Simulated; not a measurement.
System: GaP, space group P6_3mc (No. 186).

Structure:
```yaml
crystal:
  lattice:
    - [3.84172, 0.00000, 0.00000]
    - [-1.92086, 3.32703, 0.00000]
    - [0.00000, 0.00000, 6.33293]
  atoms:
    - { symbol: Ga, position: [0.66667, 0.33333, 0.50005] }
    - { symbol: Ga, position: [0.33333, 0.66667, 0.00005] }
    - { symbol: P, position: [0.66667, 0.33333, 0.87395] }
    - { symbol: P, position: [0.33333, 0.66667, 0.37395] }
```

Method: deformation of a crystal at fixed volume, lengths along the axis scaled against those across it, fractional coordinates fixed, by plane-wave density functional theory with PAW datasets, free energies less that of the undisturbed cell, pressure positive in compression; scalar-relativistic. Level: LDA, no spin polarisation.

wave cutoff 420 eV; k mesh 12×12×6; occupations Gaussian; smearing width 0.05 eV; k shift (0, 0, 0) (mesh steps); start as given; path axial; axis direction (0, 0, 1) (Cartesian unit vector).

What does the calculation give for the energy change and pressure against relative axial ratio? The relative axial ratio takes the values 0.80, 0.85, 0.92, 0.96, 1.00, 1.05, 1.10, 1.20, 1.30.

The energy change is 476 meV/atom at relative axial ratio 0.80 and 414 meV/atom at 1.30; the lowest computed point is at relative axial ratio 1.00 (0 meV/atom). The pressure goes from 5.791 GPa at relative axial ratio 0.80 to 4.617 GPa at 1.30, not monotonically, with a low of −2.765 GPa at 1.00, and changes sign near 0.89 and 1.16.

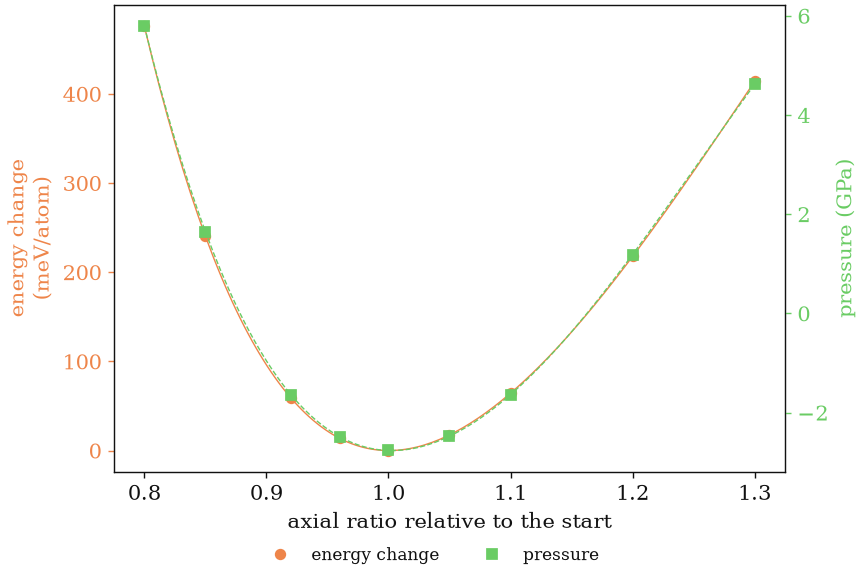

Limits of the calculation: gap closes along the scan on a mesh chosen for the insulator; reference crystal is not relaxed; the atomic fractions, and in a volume scan the shape, are frozen while scaling, which makes layered, chain and framework solids too stiff.

Cost: 9 of the runs behind this (LDA single point; inputs of 4 atoms) needed 17 to 23 s of wall time each (median 22 s), on one thread of Intel Xeon at 2.5 GHz (Skylake/Cascade Lake). Launch command: `dft run input.yaml --threads 1 --pin off --max-ram 2560MiB --backend cpu --events-out ev --progress --plain --runs-dir out`. The hosts were shared, so the times are rough. The program was a development build.
